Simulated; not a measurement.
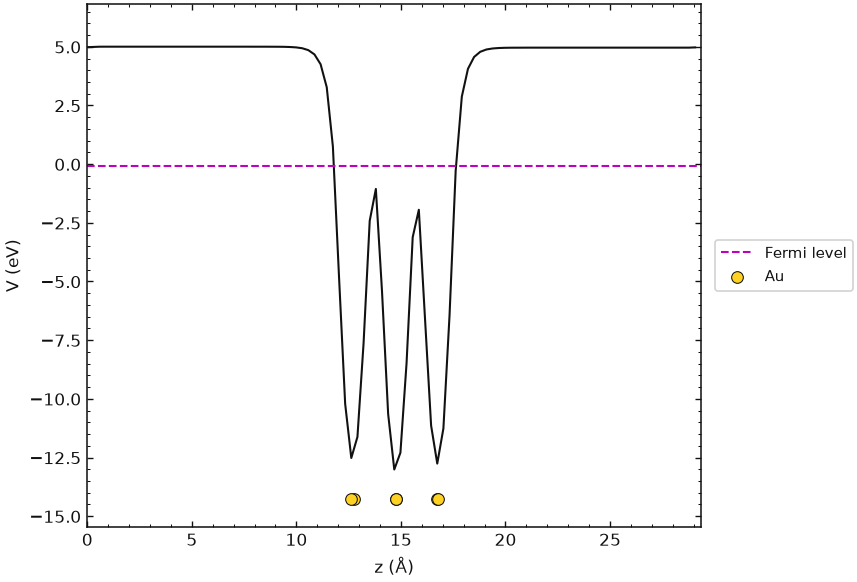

Write a caption with the findings.

Plane-averaged electrostatic potential energy of an electron across the slab; circles at the bottom mark the heights of the atoms. System: Au (slab), 6 atoms in the cell. DFT PBE, scalar-relativistic, plane waves, PAW, no spin polarisation, 8×8×1 k mesh, Gaussian smearing of 0.1 eV.

The work function is 5.05 eV on the top face and 5.10 eV on the bottom face. The two vacuum levels nearly agree, so the slab has next to no dipole along its normal. The outermost atoms are 4.2 Å apart, which leaves 25.2 Å of vacuum in a cell 29.4 Å high.

The atoms aren't at rest in this cell (largest force 0.5 eV/Å), so the relaxed material can differ. Spin-orbit coupling is left out, which matters for Au.

The PBE single point behind this (6 atoms in its input) took 57 s (wall time) on 4 threads of Intel Xeon at 2.5 GHz (Skylake/Cascade Lake), with a peak memory of 1.4 GiB. The host was shared, so the time is rough. The program was a development build.
